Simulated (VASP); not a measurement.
This input was run:

INCAR:
```
SYSTEM = CsH
PREC     = Accurate       ! precision mode
ENCUT    = 520            ! plane-wave cutoff, eV
EDIFF    = 1E-6           ! SCF threshold, eV
ISMEAR   = 0              ! smearing method
SIGMA    = 0.02           ! smearing width, eV
LREAL    = .FALSE.        ! projectors in reciprocal space
LASPH    = .TRUE.         ! aspherical terms in the spheres
NELM     = 60             ! most SCF steps
ALGO     = Fast           ! electronic algorithm
ISIF     = 2              ! what is computed and relaxed
LWAVE    = .FALSE.        ! write WAVECAR
LCHARG   = .FALSE.        ! write CHGCAR
GGA      = CA             ! functional
```

KPOINTS:
```
Automatic mesh
0
G
  8 8 8
  0 0 0
```

POSCAR:
```
CsH
1.0
    0.0000000000      3.1880000000      3.1880000000
    3.1880000000      0.0000000000      3.1880000000
    3.1880000000      3.1880000000      0.0000000000
Cs H
1 1
Direct
    0.0000000000      0.0000000000      0.0000000000
    0.5000000000      0.5000000000      0.5000000000
```

KPOINTS_OPT:
```
path GXWKGLUWLK,UX
15
line-mode
reciprocal
 0.0000000000  0.0000000000  0.0000000000  G
 0.5000000000  0.0000000000  0.5000000000  X

 0.5000000000  0.0000000000  0.5000000000  X
 0.5000000000  0.2500000000  0.7500000000  W

 0.5000000000  0.2500000000  0.7500000000  W
 0.3750000000  0.3750000000  0.7500000000  K

 0.3750000000  0.3750000000  0.7500000000  K
 0.0000000000  0.0000000000  0.0000000000  G

 0.0000000000  0.0000000000  0.0000000000  G
 0.5000000000  0.5000000000  0.5000000000  L

 0.5000000000  0.5000000000  0.5000000000  L
 0.6250000000  0.2500000000  0.6250000000  U

 0.6250000000  0.2500000000  0.6250000000  U
 0.5000000000  0.2500000000  0.7500000000  W

 0.5000000000  0.2500000000  0.7500000000  W
 0.5000000000  0.5000000000  0.5000000000  L

 0.5000000000  0.5000000000  0.5000000000  L
 0.3750000000  0.3750000000  0.7500000000  K

 0.6250000000  0.2500000000  0.6250000000  U
 0.5000000000  0.0000000000  0.5000000000  X
```

System: rocksalt CsH, space group Fm-3m, 2 atoms in the primitive cell.

Level of theory: LDA, VASP PAW LDA potentials, release 64 (Cs_sv, H), no spin polarisation, no spin-orbit coupling, 8×8×8 k mesh, 520 eV cutoff, Gaussian smearing of 0.02 eV; code VASP 6.6.1.

What does the calculation give for the electronic structure? The path is Γ–X–W–K–Γ–L–U–W–L–K|U–X.

The material is gapped. The gap along this path is 1.93 eV and direct: both edges lie at L. The top valence level at L is a single band, not degenerate (spin aside). The direct gaps are 3.96 eV at U, 3.96 eV at K and 4.66 eV at W. Within the window shown, the tallest peak of the filled states lies 0.6 eV under the valence-band top, at about 2.1 states per eV and cell.

Spin-orbit coupling is left out, which matters for Cs. LDA, GGA and most meta-GGA functionals understate gaps.

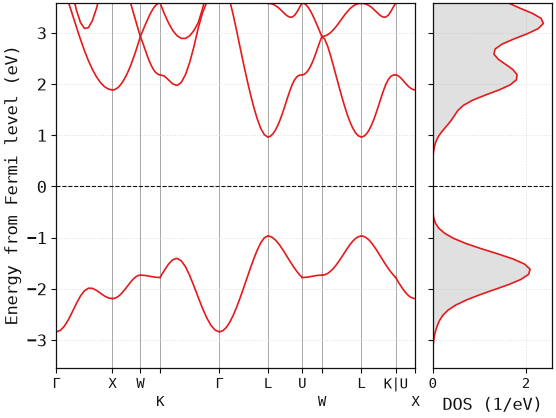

Band structure and density of states. Energies are counted from the Fermi level, put mid-gap where there is a gap. The DOS curve is built from the levels of the k mesh with Gaussians 0.55 eV wide, which also blur the band edges; ripples of that width can come from the mesh.

Cost: the LDA band structure behind this (2 atoms in its input) took 72 s of wall time on one MPI rank of Intel Xeon Platinum 8175M (Skylake/Cascade Lake). Command: `mpirun -np 1 vasp_std > vasp.out`. The host was shared, so the time is rough.
